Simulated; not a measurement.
System: MnSn₂, space group I4/mcm (No. 140).

The given structure:
```yaml
crystal:
  lattice:
    - [-3.25303, 3.25303, 2.65944]
    - [3.25303, -3.25303, 2.65944]
    - [3.25303, 3.25303, -2.65944]
  atoms:
    - { symbol: Mn, position: [0.75000, 0.75000, 0.00000] }
    - { symbol: Mn, position: [0.25000, 0.25000, 0.00000] }
    - { symbol: Sn, position: [0.16448, 0.66448, 0.82896] }
    - { symbol: Sn, position: [0.66448, 0.83552, 0.50000] }
    - { symbol: Sn, position: [0.83552, 0.33552, 0.17104] }
    - { symbol: Sn, position: [0.33552, 0.16448, 0.50000] }
```

Computed with an electronic-structure code: third-order Birch-Murnaghan fit to density functional energies at scaled volumes of the given relaxed cell, shape and atoms relaxed at each volume (as far as symmetry leaves them free); energies count from the fitted minimum; plane waves with PAW datasets, Γ-centred k mesh. Level: PBEsol, collinear spin. The state reached is ferromagnetic.

| setting | value |
| --- | --- |
| wave cutoff | 420 eV |
| k mesh | 8×8×8 |
| occupations | Gaussian |
| smearing width | 0.1 eV |

Predict the energy above the minimum and pressure against volume. The volume takes the values 17.636, 18.199, 18.762, 19.325, 19.887 Å³/atom.

A third-order Birch–Murnaghan fit gives V0 = 18.76 Å³/atom, B0 = 94.5 GPa. The energy above the minimum is 23.2 meV/atom at volume 17.636 Å³/atom and 17.2 meV/atom at 19.887 Å³/atom; the lowest computed point is at volume 18.762 Å³/atom (−0.1 meV/atom). The pressure falls from 7.00 GPa at volume 17.636 Å³/atom to −4.39 GPa at 19.887 Å³/atom, and changes sign near 18.76 Å³/atom. The solid is metallic at every point.

```csv
volume (Å³/atom),energy above the minimum (meV/atom),pressure (GPa)
17.636,23.2,7.00
18.199,5.3,3.20
18.762,-0.1,-0.02
19.325,4.8,-2.57
19.887,17.2,-4.39
```

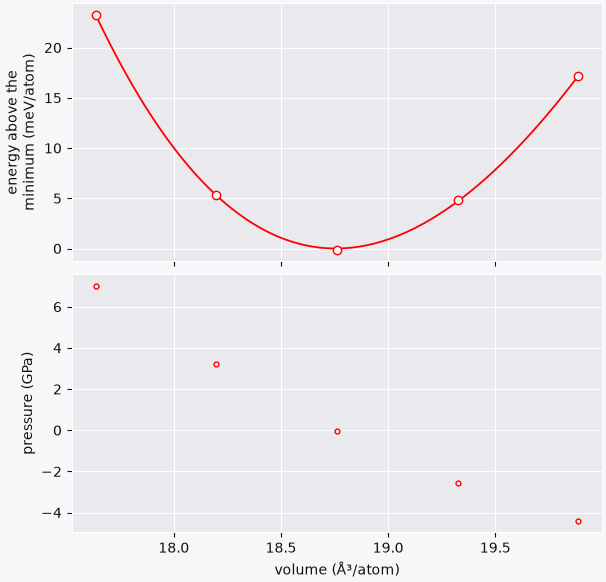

Wall times with 6 atoms in the input, where recorded: PBEsol fixed-volume relaxation (4 runs), 3.3 to 3.6 min each; PBEsol cell relaxation, 5.3 min. They ran on one thread of Intel Xeon Platinum 8259CL (Skylake/Cascade Lake). Launch command: `dft run input.yaml --threads 1 --pin off --max-ram 2560MiB --backend cpu --events-out ev --progress --plain --runs-dir out`. Each time covers all that its run computed. The hosts were shared with other jobs. The program was a development build.
